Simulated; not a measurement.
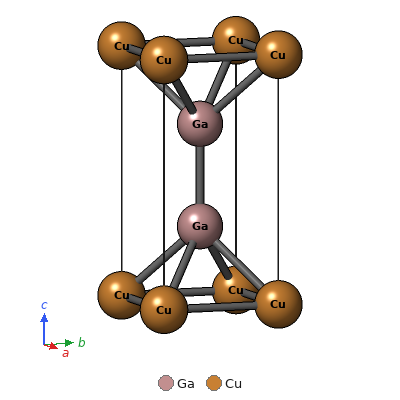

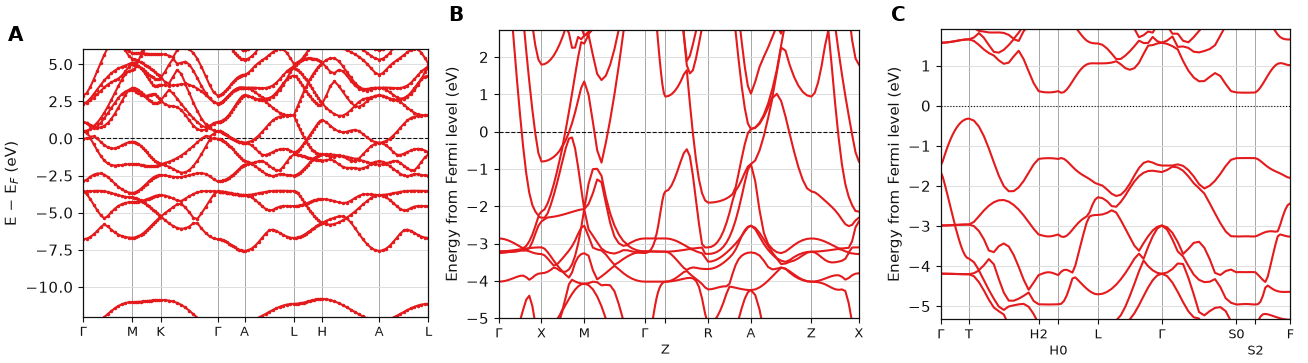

The first picture shows a structure, the second three computed band structures of different materials (energies from the Fermi level, put mid-gap where there is a gap). The structure was calculated with DFT, PBEsol, PAW with the program's default frozen-core files, scalar-relativistic, no spin polarisation.

### Which plot belongs to the structure shown?

B. The structure is Ga2Cu, space group P4/mmm, 3 atoms in the cell, and the calculation gives a metal. The others: A is Ta2C, space group P-3m1 (No. 164), 3 atoms in the cell (LDA, metal); C is MoS2, space group R3m (No. 160), 3 atoms in the cell (PBE, gap 0.6 eV).

Time and hardware: 3 timed runs behind this (inputs of 3 atoms) needed 26 s to 3.3 min of wall time each, on one thread of Arm Neoverse V2 or Intel Xeon 6975P-C (Granite Rapids). The hosts were shared, so the times are rough. The program was a development build.
